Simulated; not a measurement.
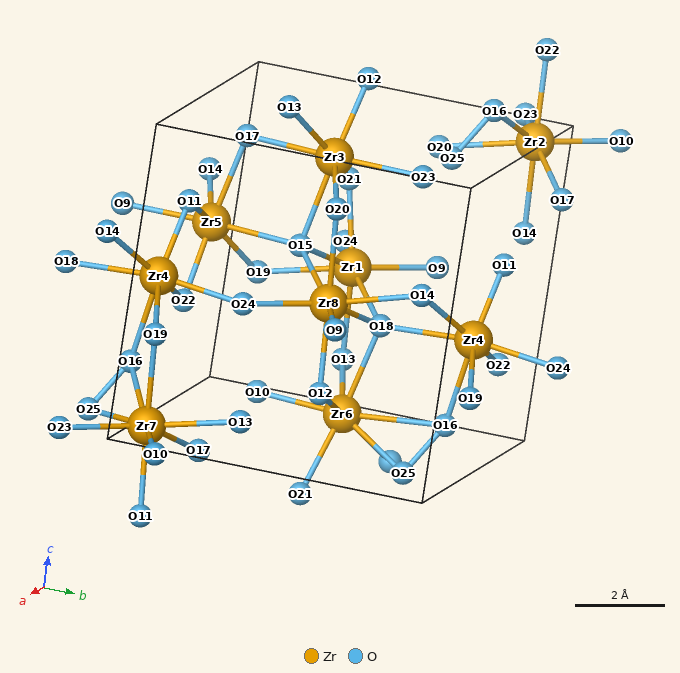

The structure as given in the input (ball-and-stick view of the cell of the calculation, seen slightly off an axis; bonded neighbours outside the cell are drawn too; atoms are numbered from 1 in the order of the input).

**Geometry relaxation, with input and output: Zr8O17 (charge −2) (part 1 of 4)**

The run: geometry relaxation of Zr8O17 (defect cell, 25 atoms in the cell, total charge −2). Method and program: DFT, PBE, plane waves, PAW, spin-polarised.

The structure derives from a Materials Project entry. Some settings of this run were made unusual or wrong on purpose. Figures and captions count atoms from 1; the log counts them from 0 in places.

Input file
```yaml
crystal:
  lattice:
    - [-4.2974406772, 0.0, -5.2917551017]
    - [5.189566393, 5.2420800908, -0.0119864089]
    - [5.189566393, -5.2420800908, -0.0119864089]
  atoms:
    - { symbol: Zr, position: [0.2088333496, 0.4461220452, 0.4792389444] }
    - { symbol: Zr, position: [0.195328637, 0.9455139502, 0.9771237899] }
    - { symbol: Zr, position: [0.704297742, 0.4805475255, 0.9344202054] }
    - { symbol: Zr, position: [0.7214543507, 1.001128103, 0.4629746237] }
    - { symbol: Zr, position: [0.2916191856, 0.0150638832, 0.5517275365] }
    - { symbol: Zr, position: [0.2860544457, 0.5076407998, 0.0422056677] }
    - { symbol: Zr, position: [0.8017384491, 0.0581160943, 0.0153155319] }
    - { symbol: Zr, position: [0.788948109, 0.556568957, 0.5027304265] }
    - { symbol: O, position: [0.1553154274, 0.6929860169, 0.518535798] }
    - { symbol: O, position: [0.152611857, 0.1963696165, 0.0230431391] }
    - { symbol: O, position: [0.6675050015, 0.0434075851, 0.6992536607] }
    - { symbol: O, position: [0.651048381, 0.5321768014, 0.1839634179] }
    - { symbol: O, position: [0.9799445885, 0.3952946565, 0.1314694984] }
    - { symbol: O, position: [0.9801513576, 0.8943337821, 0.6341273826] }
    - { symbol: O, position: [0.5214857458, 0.3644347672, 0.5945000356] }
    - { symbol: O, position: [0.4958276644, 0.8897480491, 0.1246211509] }
    - { symbol: O, position: [0.48245367, 0.1381484969, 0.889353993] }
    - { symbol: O, position: [0.481121376, 0.6390479457, 0.3874049942] }
    - { symbol: O, position: [0.0149874077, 0.1014577928, 0.3563407479] }
    - { symbol: O, position: [0.0114479182, 0.5996546811, 0.85488324] }
    - { symbol: O, position: [0.3163534636, 0.4247575488, 0.7780131158] }
    - { symbol: O, position: [0.351810722, 0.9828782245, 0.3083418903] }
    - { symbol: O, position: [0.8535183407, 0.8048230075, 0.9677960827] }
    - { symbol: O, position: [0.8430173746, 0.3080309514, 0.4609561062] }
    - { symbol: O, position: [0.4695681652, 0.7754132987, 0.9449838567] }
  host:
    lattice:
      - [5.189566393, 0.0, -0.0119864089]
      - [0.0, 5.2420800908, 0.0]
      - [-0.8921257157, 0.0, 5.3037415106]
    atoms:
      - { symbol: Zr, position: [0.7242321914, 0.9562064282, 0.7899661612] }
      - { symbol: Zr, position: [0.7242321914, 0.5437935718, 0.2899661612] }
      - { symbol: Zr, position: [0.2757678086, 0.4562064282, 0.7100338388] }
      - { symbol: Zr, position: [0.2757678086, 0.0437935718, 0.2100338388] }
      - { symbol: O, position: [0.0649840473, 0.1736495616, 0.8500018186] }
      - { symbol: O, position: [0.0649840473, 0.3263504384, 0.3500018186] }
      - { symbol: O, position: [0.5490158777, 0.2567540144, 0.0244693241] }
      - { symbol: O, position: [0.4509841223, 0.7567540144, 0.4755306759] }
      - { symbol: O, position: [0.5490158777, 0.2432459856, 0.5244693241] }
      - { symbol: O, position: [0.4509841223, 0.7432459856, 0.9755306759] }
      - { symbol: O, position: [0.9350159527, 0.6736495616, 0.6499981814] }
      - { symbol: O, position: [0.9350159527, 0.8263504384, 0.1499981814] }
total_charge: -2
basis:
  ecutwfc: 420
  xc_grid: 2
kpoints:
  mp_grid: { grid: [2, 2, 2], shift: [0.5, 0.5, 0.5] }
hamiltonian:
  xc: pbe
scf:
  occupations: { method: gaussian, width: 0.02 }
  max_iter: 75
output:
  forces: true
  eigenvalues: true
relax:
  adjacent_minimum: "off"
  f_tol: 0.03
  max_steps: 40
magnetization:
  spin_polarized: true
  initial_magnetization: 7
```

Machine: 8 threads of Arm Neoverse V2, 24 GiB of memory available, shared host.

Run as:
```bash
dft run input.yaml --threads 8 --pin off --max-ram 16384MiB --backend cpu --events-out ev --progress --plain --runs-dir out
```

What the program printed
```
The last accepted step is kept in [file] (removed where the run ends without a failure and the disk answers)
Engine: dft, aarch64-unknown-linux-gnu
Pseudopotentials: kind: paw
Pseudopotential: Zr, paw, valence charge 12, recommended cutoff 420 eV (normal), Zr.paw
Pseudopotential: O, paw, valence charge 6, recommended cutoff 420 eV (normal), O.paw
Functional definition: PBE
  parameter kappa = 0.804
  parameter beta = 0.06672455060314922
  exchange = pbe_x(kappa = kappa, mu = beta*pi^2/3)
  correlation = pbe_c(beta = beta)
Crystal: 25 atoms, lattice volume = 288.455 Å³
Basis set: ecut = 420 eV, 5661 PW (Γ), exchange–correlation on 96×100×100 points (8 copies of the dense FFT grid, shifted against one another)
Bands: 129, of which v1, the nominal top of the filled ones, is band 100 counted from 1 (99 counted from 0)
Symmetry: 1 space group operations
Space group: P1 (ITA 1), of the structure as read, at distance tolerance 6.6e-5 Å
Magnetic group: BNS 1.1 (UNI 1), of the structure as read, at distance tolerance 6.6e-5 Å
k-points: 4 of 8 (time reversal used)
Non-local potential: Zr, projectors of the file, l = 0: 3, l = 1: 2, l = 2: 2, l = 3: 2
Non-local potential: O, projectors of the file, l = 0: 2, l = 1: 2, l = 2: 1
PAW form: soft (Blöchl's): semilocal exchange-correlation on the pseudo side does not see the compensation charge
PAW one-centre angular grid: Zr, 590 points (default); XC on 64 Gauss nodes
PAW one-centre angular grid: O, 110 points (default); XC on 64 Gauss nodes
Initial density: superposition of atomic densities (chi_scale 0.1, normalization cell, long waves kept (reshape's long-wave potential 0.09 eV rms))
Starting moments: Σ|m| = 7 μB on 25 of 25 sites
Initial wavefunctions: pseudopotential atomic-orbital guess
Functional: x = pbe(κ = 0.804, μ = 0.2195149727645171), c = pbe(β = 0.06672455060314922)
SCF iter   1: F=—  HF=-43084.315703 eV  |F-HF|=—  |Δ(HF+E_count)|=         —  Δρ=4.82e-2 (↑4.82e-2 ↓4.80e-2)  dr2=3.68e1  dr2_m=5.52e-1  M=7.000 μB ∫|m|=7.000 μB  β_m=0.30  ethr=3.10e-3  ⟨swp⟩=6.0  Hψ=3773  notcnv=0  defer=66
Mixer restart at iter 1: flushing history
preconditioner: auto → Kerker (q_TF=auto, 2.567 Å⁻¹)  [metal: Δε(μ)=0.015 eV  Ē_g=11.073 eV  σ=0.020 eV  W_gap=0.41  n_scr=76 (ndim 8)  ℏωp=25.5 eV  f_vac=0.000  D(μ)=28.42/eV (n_scr^D=354)]
spin=Collinear: Kerker preconditioning applied to the charge; magnetization (m = ρ↑ − ρ↓) channel mixes plain (no charge-response kernel on spin).
SCF iter   2: F=—  HF=-43097.478016 eV  |F-HF|=—  |Δ(HF+E_count)|=         —  Δρ=2.95e-2 (↑2.95e-2 ↓2.87e-2)  dr2=9.11e0  dr2_m=8.14e-1  M=2.000 μB ∫|m|=2.036 μB  β_m=0.30  ethr=3.10e-3  ⟨swp⟩=2.0  Hψ=1811  notcnv=0  defer=157
Mixer restart at iter 2: flushing history
preconditioner: auto → Resta (q_TF=auto, 2.567 Å⁻¹)  ε∞=6.2  [insulator: Δε(μ)=0.114 eV  Ē_g=11.142 eV  σ=0.020 eV  W_gap=0.54  n_scr=76 (ndim 8)  ℏωp=25.5 eV  f_vac=0.000  D(μ)=18.70/eV (n_scr^D=186)  ε∞_Penn≈6.2]
spin=Collinear: Resta preconditioning applied to the charge; magnetization (m = ρ↑ − ρ↓) channel mixes plain (no charge-response kernel on spin).
SCF iter   3: F=—  HF=-43107.933022 eV  |F-HF|=—  |Δ(HF+E_count)|=    1.05e1  Δρ=2.39e-2 (↑1.85e-2 ↓2.39e-2)  dr2=4.29e0  dr2_m=4.46e-1  M=2.000 μB ∫|m|=2.024 μB  β_m=0.62  ethr=3.10e-3  ⟨swp⟩=2.0  Hψ=1310  notcnv=0  defer=182
SCF iter   4: F=—  HF=-43125.353926 eV  |F-HF|=—  |Δ(HF+E_count)|=    1.74e1  Δρ=8.65e-3 (↑8.65e-3 ↓7.86e-3)  dr2=5.15e-1  dr2_m=3.39e-2  M=1.718 μB ∫|m|=1.742 μB  β_m=0.73  ethr=2.15e-3  ⟨swp⟩=2.6  Hψ=1815  notcnv=0  defer=174
SCF iter   5: F=—  HF=-43125.962914 eV  |F-HF|=—  |Δ(HF+E_count)|=   6.09e-1  Δρ=5.33e-3 (↑5.33e-3 ↓2.96e-3)  dr2=1.65e-1  dr2_m=1.69e-2  M=1.759 μB ∫|m|=1.800 μB  β_m=0.86  ethr=2.57e-4  ⟨swp⟩=2.1  Hψ=1719  notcnv=0  defer=174
SCF iter   6: F=—  HF=-43126.000702 eV  |F-HF|=—  |Δ(HF+E_count)|=         —  Δρ=2.76e-3 (↑2.76e-3 ↓9.45e-4)  dr2=2.78e-2  dr2_m=3.98e-3  M=1.660 μB ∫|m|=1.718 μB  β_m=0.86  ethr=8.24e-5  ⟨swp⟩=3.0  Hψ=1681  notcnv=0  defer=174
Mixer restart at iter 6: flushing history
SCF iter   7: F=—  HF=-43126.007674 eV  |F-HF|=—  |Δ(HF+E_count)|=   6.97e-3  Δρ=1.36e-3 (↑1.36e-3 ↓8.07e-4)  dr2=1.05e-2  dr2_m=4.38e-4  M=1.713 μB ∫|m|=1.768 μB  β_m=0.74  ethr=1.39e-5  ⟨swp⟩=3.1  Hψ=1836  notcnv=0  defer=172
SCF iter   8: F=—  HF=-43126.008306 eV  |F-HF|=—  |Δ(HF+E_count)|=   6.32e-4  Δρ=4.81e-4 (↑4.81e-4 ↓2.33e-4)  dr2=1.37e-3  dr2_m=1.17e-4  M=1.675 μB ∫|m|=1.733 μB  β_m=0.86  ethr=5.23e-6  ⟨swp⟩=2.2  Hψ=1638  notcnv=0  defer=172
SCF iter   9: F=—  HF=-43126.008922 eV  |F-HF|=—  |Δ(HF+E_count)|=   6.16e-4  Δρ=1.70e-4 (↑1.70e-4 ↓1.02e-4)  dr2=2.51e-4  dr2_m=1.15e-5  M=1.685 μB ∫|m|=1.742 μB  β_m=0.93  ethr=6.83e-7  ⟨swp⟩=2.0  Hψ=1594  notcnv=0  defer=172
SCF iter  10: F=—  HF=-43126.009001 eV  |F-HF|=—  |Δ(HF+E_count)|=   7.86e-5  Δρ=8.85e-5 (↑8.85e-5 ↓8.28e-5)  dr2=7.44e-5  dr2_m=1.68e-6  M=1.679 μB ∫|m|=1.736 μB  β_m=0.81  ethr=1.25e-7  ⟨swp⟩=2.0  Hψ=1485  notcnv=0  defer=172
SCF iter  11: F=—  HF=-43126.009029 eV  |F-HF|=—  |Δ(HF+E_count)|=   2.81e-5  Δρ=3.43e-5 (↑3.43e-5 ↓1.88e-5)  dr2=9.62e-6  dr2_m=9.76e-7  M=1.677 μB ∫|m|=1.734 μB  β_m=0.85  ethr=3.72e-8  ⟨swp⟩=2.0  Hψ=1531  notcnv=0  defer=172
SCF iter  12: F=—  HF=-43126.009032 eV  |F-HF|=—  |Δ(HF+E_count)|=   3.48e-6  Δρ=1.16e-5 (↑1.16e-5 ↓1.06e-5)  dr2=7.75e-7  dr2_m=1.99e-7  M=1.675 μB ∫|m|=1.732 μB  β_m=0.92  ethr=4.81e-9  ⟨swp⟩=2.0  Hψ=1631  notcnv=0  defer=172
SCF iter  13: F=—  HF=-43126.009033 eV  |F-HF|=—  |Δ(HF+E_count)|=   6.34e-7  Δρ=9.84e-6 (↑9.84e-6 ↓6.63e-6)  dr2=4.17e-7  dr2_m=9.43e-8  M=1.673 μB ∫|m|=1.730 μB  β_m=0.96  ethr=3.88e-10  ⟨swp⟩=9.0  Hψ=4532  notcnv=0
SCF iter  14: F=—  HF=-43126.009033 eV  |F-HF|=—  |Δ(HF+E_count)|=   2.59e-7  Δρ=1.42e-5 (↑1.42e-5 ↓6.46e-6)  dr2=8.91e-7  dr2_m=1.65e-7  M=1.670 μB ∫|m|=1.727 μB  β_m=0.98  ethr=2.08e-10  ⟨swp⟩=2.0  Hψ=1865  notcnv=0
SCF iter  15: F=—  HF=-43126.009034 eV  |F-HF|=—  |Δ(HF+E_count)|=   2.08e-7  Δρ=1.13e-5 (↑1.13e-5 ↓4.62e-6)  dr2=6.60e-7  dr2_m=1.04e-7  M=1.668 μB ∫|m|=1.724 μB  β_m=0.99  ethr=2.08e-10  ⟨swp⟩=2.9  Hψ=2361  notcnv=0
SCF iter  16: F=-43126.009034 eV  HF=-43126.009034 eV  |F-HF|=3.69e-8  |Δ(HF+E_count)|=   1.39e-7  Δρ=3.06e-6 (↑3.06e-6 ↓1.18e-6)  dr2=5.57e-8  dr2_m=5.25e-9  M=1.664 μB ∫|m|=1.721 μB  ethr=2.08e-10  ⟨swp⟩=4.0  Hψ=2508  notcnv=0
SCF 1 converged in 16 iterations: F = -43126.009034 eV  dr2 = 5.57e-8
  greatest PAW one-centre occupation: 0.996 electrons in one spin orbital (limit 2), on the Zr atom at site 3 (counted from 0), in its partial waves of l = 0
relax step   1: F+E_penalty+E_count = -43126.00903360 eV  Δ(F+E_penalty+E_count) = +0.000e0 eV  max|allowed force component| = 3.442e0 eV/Å  Δτ_max = 0.0000 Å  (16 SCF iters, dr2 threshold 2.25e-5 eV, accepted)
Initial density: handed on by an earlier stage of this run
Starting moments: Σ|m| = 7 μB on 25 of 25 sites; this step starts from the density that it was given
Initial wavefunctions: those handed on with the density
iter 1 solved again at ethr=4.25e-4 eV; its pass at ethr=3.10e-3 eV (dr2=8.51e-1 eV) is discarded
SCF iter   1: F=—  HF=-43126.610270 eV  |F-HF|=—  |Δ(HF+E_count)|=         —  Δρ=1.61e-2 (↑1.61e-2 ↓7.64e-3)  dr2=8.56e-1  dr2_m=2.23e-1  M=2.000 μB ∫|m|=2.055 μB  β_m=0.30  ethr=4.25e-4  ⟨swp⟩=1.0  Hψ=3204  notcnv=0  defer=180
preconditioner: auto → Resta (q_TF=auto, 2.567 Å⁻¹)  ε∞=4.2  [insulator: Δε(μ)=0.114 eV  Ē_g=16.607 eV  σ=0.020 eV  W_gap=1.00  n_scr=76 (ndim 8)  ℏωp=29.5 eV  f_vac=0.017  D(μ)=0.01/eV (n_scr^D=0)  ε∞_Penn≈4.2]
spin=Collinear: Resta preconditioning applied to the charge; magnetization (m = ρ↑ − ρ↓) channel mixes plain (no charge-response kernel on spin).
SCF iter   2: F=—  HF=-43126.554537 eV  |F-HF|=—  |Δ(HF+E_count)|=   5.57e-2  Δρ=9.13e-3 (↑9.13e-3 ↓5.92e-3)  dr2=2.40e-1  dr2_m=8.90e-2  M=2.000 μB ∫|m|=2.051 μB  β_m=0.48  ethr=4.25e-4  ⟨swp⟩=2.0  Hψ=1560  notcnv=0  defer=180
SCF iter   3: F=—  HF=-43126.518043 eV  |F-HF|=—  |Δ(HF+E_count)|=   3.65e-2  Δρ=2.40e-3 (↑2.04e-3 ↓2.40e-3)  dr2=1.56e-2  dr2_m=5.36e-3  M=2.000 μB ∫|m|=2.051 μB  β_m=0.64  ethr=1.20e-4  ⟨swp⟩=2.2  Hψ=1788  notcnv=0  defer=182
SCF iter   4: F=—  HF=-43126.525762 eV  |F-HF|=—  |Δ(HF+E_count)|=   7.72e-3  Δρ=3.84e-4 (↑3.84e-4 ↓2.79e-4)  dr2=7.92e-4  dr2_m=7.01e-5  M=2.000 μB ∫|m|=2.054 μB  β_m=0.78  ethr=7.81e-6  ⟨swp⟩=2.0  Hψ=1726  notcnv=0  defer=182
SCF iter   5: F=—  HF=-43126.526543 eV  |F-HF|=—  |Δ(HF+E_count)|=   7.82e-4  Δρ=1.27e-4 (↑1.27e-4 ↓7.62e-5)  dr2=8.96e-5  dr2_m=6.25e-6  M=2.000 μB ∫|m|=2.055 μB  β_m=0.85  ethr=3.96e-7  ⟨swp⟩=2.0  Hψ=1576  notcnv=0  defer=182
SCF iter   6: F=—  HF=-43126.526576 eV  |F-HF|=—  |Δ(HF+E_count)|=   3.28e-5  Δρ=4.51e-5 (↑4.51e-5 ↓4.12e-5)  dr2=1.47e-5  dr2_m=3.39e-7  M=2.000 μB ∫|m|=2.055 μB  β_m=0.81  ethr=4.48e-8  ⟨swp⟩=2.0  Hψ=1576  notcnv=0  defer=182
SCF iter   7: F=-43126.526578 eV  HF=-43126.526582 eV  |F-HF|=3.99e-6  |Δ(HF+E_count)|=   5.94e-6  Δρ=3.10e-5 (↑3.10e-5 ↓1.20e-5)  dr2=5.81e-6  dr2_m=4.40e-7  M=2.000 μB ∫|m|=2.055 μB  ethr=7.37e-9  ⟨swp⟩=8.0  Hψ=4132  notcnv=0
SCF 2 converged in 7 iterations: F = -43126.526578 eV  dr2 = 5.81e-6
relax step   2: F+E_penalty+E_count = -43126.52657796 eV  Δ(F+E_penalty+E_count) = -5.175e-1 eV  max|allowed force component| = 5.938e0 eV/Å  Δτ_max = 0.0818 Å  (7 SCF iters, dr2 threshold 1.00e-4 eV, accepted)
[... from here on the SCF iterations and repeated set-up lines of each step are left out, up to the last step ...]
SCF 3 converged in 11 iterations: F = -43127.389818 eV  dr2 = 8.06e-6
relax step   3: F+E_penalty+E_count = -43127.38981783 eV  Δ(F+E_penalty+E_count) = -8.632e-1 eV  max|allowed force component| = 6.464e0 eV/Å  Δτ_max = 0.1944 Å  (11 SCF iters, dr2 threshold 1.00e-4 eV, accepted)
SCF 4 converged in 6 iterations: F = -43128.216498 eV  dr2 = 2.45e-5
relax step   4: F+E_penalty+E_count = -43128.21649838 eV  Δ(F+E_penalty+E_count) = -8.267e-1 eV  max|allowed force component| = 2.438e0 eV/Å  Δτ_max = 0.1943 Å  (6 SCF iters, dr2 threshold 1.00e-4 eV, accepted)
SCF 5 converged in 6 iterations: F = -43130.471924 eV  dr2 = 8.58e-6
relax step   5: F+E_penalty+E_count = -43130.47192364 eV  Δ(F+E_penalty+E_count) = -2.255e0 eV  max|allowed force component| = 1.238e0 eV/Å  Δτ_max = 0.2000 Å  (6 SCF iters, dr2 threshold 1.00e-4 eV, accepted)
SCF 6 converged in 6 iterations: F = -43131.349493 eV  dr2 = 2.24e-5
relax step   6: F+E_penalty+E_count = -43131.34949263 eV  Δ(F+E_penalty+E_count) = -8.776e-1 eV  max|allowed force component| = 6.890e-1 eV/Å  Δτ_max = 0.2000 Å  (6 SCF iters, dr2 threshold 1.00e-4 eV, accepted)
SCF 7 converged in 6 iterations: F = -43131.790523 eV  dr2 = 1.65e-5
relax step   7: F+E_penalty+E_count = -43131.79052323 eV  Δ(F+E_penalty+E_count) = -4.410e-1 eV  max|allowed force component| = 3.648e-1 eV/Å  Δτ_max = 0.2000 Å  (6 SCF iters, dr2 threshold 1.00e-4 eV, accepted)
SCF 8 converged in 6 iterations: F = -43132.006193 eV  dr2 = 1.26e-5
relax step   8: F+E_penalty+E_count = -43132.00619273 eV  Δ(F+E_penalty+E_count) = -2.157e-1 eV  max|allowed force component| = 1.883e-1 eV/Å  Δτ_max = 0.2000 Å  (6 SCF iters, dr2 threshold 3.73e-5 eV, accepted)
SCF 9 converged in 6 iterations: F = -43132.103081 eV  dr2 = 3.05e-6
relax step   9: F+E_penalty+E_count = -43132.10308074 eV  Δ(F+E_penalty+E_count) = -9.689e-2 eV  max|allowed force component| = 2.217e-1 eV/Å  Δτ_max = 0.2000 Å  (6 SCF iters, dr2 threshold 9.45e-6 eV, accepted)
SCF 10 converged in 6 iterations: F = -43132.170303 eV  dr2 = 2.20e-6
relax step  10: F+E_penalty+E_count = -43132.17030293 eV  Δ(F+E_penalty+E_count) = -6.722e-2 eV  max|allowed force component| = 1.140e-1 eV/Å  Δτ_max = 0.2000 Å  (6 SCF iters, dr2 threshold 1.31e-5 eV, accepted)
SCF 11 converged in 7 iterations: F = -43132.192260 eV  dr2 = 1.19e-6
relax step  11: F+E_penalty+E_count = -43132.19225973 eV  Δ(F+E_penalty+E_count) = -2.196e-2 eV  max|allowed force component| = 2.128e-1 eV/Å  Δτ_max = 0.1375 Å  (7 SCF iters, dr2 threshold 3.43e-6 eV, accepted)
SCF 12 converged in 7 iterations: F = -43132.066050 eV  dr2 = 3.38e-6
relax step  12: F+E_penalty+E_count = -43132.06604962 eV  Δ(F+E_penalty+E_count) = +1.262e-1 eV  max|allowed force component| = 1.003e0 eV/Å  Δτ_max = 0.1963 Å  (7 SCF iters, dr2 threshold 1.20e-5 eV, rejected (line search))
SCF 13 converged in 9 iterations: F = -43132.211215 eV  dr2 = 3.37e-8
relax step  13: F+E_penalty+E_count = -43132.21121486 eV  Δ(F+E_penalty+E_count) = -1.896e-2 eV  max|allowed force component| = 5.536e-2 eV/Å  Δτ_max = 0.0981 Å  (9 SCF iters, accepted)
SCF 14 converged in 9 iterations: F = -43132.208960 eV  dr2 = 1.14e-8
relax step  14: F+E_penalty+E_count = -43132.20896022 eV  Δ(F+E_penalty+E_count) = +2.255e-3 eV  max|allowed force component| = 1.994e-1 eV/Å  Δτ_max = 0.0988 Å  (9 SCF iters, rejected (line search))
SCF 15 converged in 8 iterations: F = -43132.216898 eV  dr2 = 1.50e-8
```
